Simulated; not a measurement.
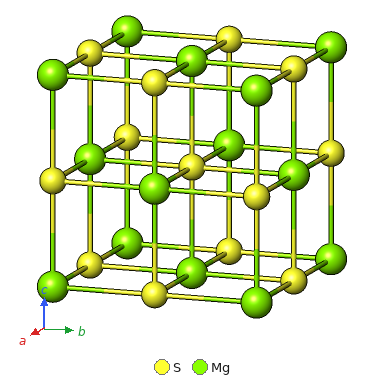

System: MgS, space group Fm-3m (No. 225). The picture shows the conventional cell.

The given structure:
```
CELL_PARAMETERS angstrom
0.00000 2.60165 2.60165
2.60165 0.00000 2.60165
2.60165 2.60165 0.00000
ATOMIC_POSITIONS crystal
S 0.50000 0.50000 0.50000
Mg 0.00000 0.00000 0.00000
```

Method: plane-wave DFT, no spin polarisation; energies at scaled volumes of the given cell, shape and fractions fixed, counted from the fit's minimum, third-order Birch-Murnaghan fit. Level: HSE06.

k mesh 6×6×6; occupations Fermi–Dirac; smearing width 0.05 eV; potentials built-in PAW; wave cutoff 420 eV; density cutoff 1680 eV.

Predict the energy and pressure against volume. The volume takes the values 16.55, 16.91, 17.26, 17.61, 17.96, 18.31, 18.67 Å³/atom.

A third-order Birch–Murnaghan fit gives V0 = 17.52 Å³/atom, B0 = 80.1 GPa and B′ = 4.0. The energy is 14.67 meV/atom at volume 16.55 Å³/atom and 16.83 meV/atom at 18.67 Å³/atom; the lowest computed point is at volume 17.61 Å³/atom (0.11 meV/atom), in a single well. The pressure falls from 5.10 GPa at volume 16.55 Å³/atom to −4.47 GPa at 18.67 Å³/atom, and changes sign near 17.52 Å³/atom.

```csv
volume (Å³/atom),energy (meV/atom),pressure (GPa)
16.55,14.67,5.10
16.91,5.72,3.07
17.26,1.01,1.24
17.61,0.11,-0.41
17.96,2.67,-1.90
18.31,8.34,-3.25
18.67,16.83,-4.47
```

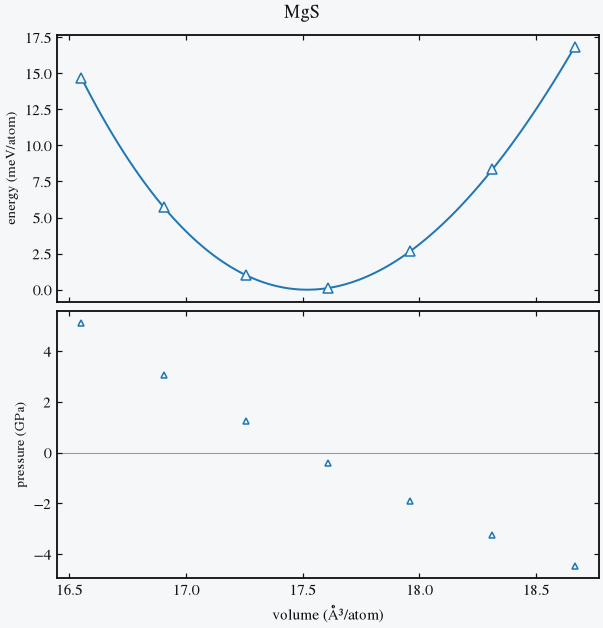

A run of the HSE06 equation of state behind this (2 atoms in its input) needed 2 min of wall time on 2 threads of AMD EPYC 7R13 (Zen 3). The host was shared, and the program was a development build.
